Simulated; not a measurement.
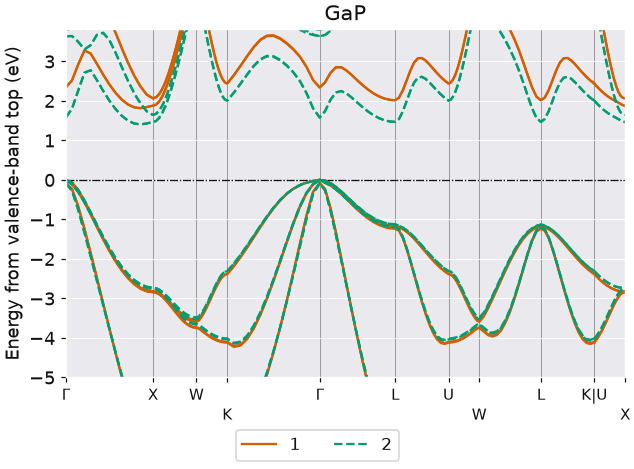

Band structures of zincblende GaP, space group F-43m, 2 atoms in the primitive cell (cubic a = 5.451 Å), by two methods on the same cell. Each is counted from its own valence-band top.

Question: Which curve is which? The methods: r2SCAN+SOC, LDA+SOC.

Answer: 1 is r2SCAN+SOC; 2 is LDA+SOC. r2SCAN+SOC gives a gap of 1.81 eV along the path and LDA+SOC gives a gap of 1.40 eV along the path.

Settings. r2SCAN+SOC: built-in PAW, spin-orbit coupling, no magnetisation, 6×6×6 k mesh, 500 eV cutoff, Fermi-Dirac smearing of 0.05 eV. LDA+SOC: built-in PAW, spin-orbit coupling, no magnetisation, 6×6×6 k mesh, 420 eV cutoff, Fermi-Dirac smearing of 0.05 eV.

The PAW data sets were made with another functional. Measured GaP has its conduction bottom near X; the order of its valleys hangs on the functional and the volume. LDA, GGA and most meta-GGA functionals understate gaps.

Wall times with 2 atoms in the input: LDA band structure with spin-orbit coupling, 24 s; r2SCAN band structure with spin-orbit coupling, 44 s. They ran on 2 threads of Intel Xeon at 2.5 GHz (Skylake/Cascade Lake). This isn't a like-for-like benchmark. The hosts were shared with other jobs. The program was a development build.
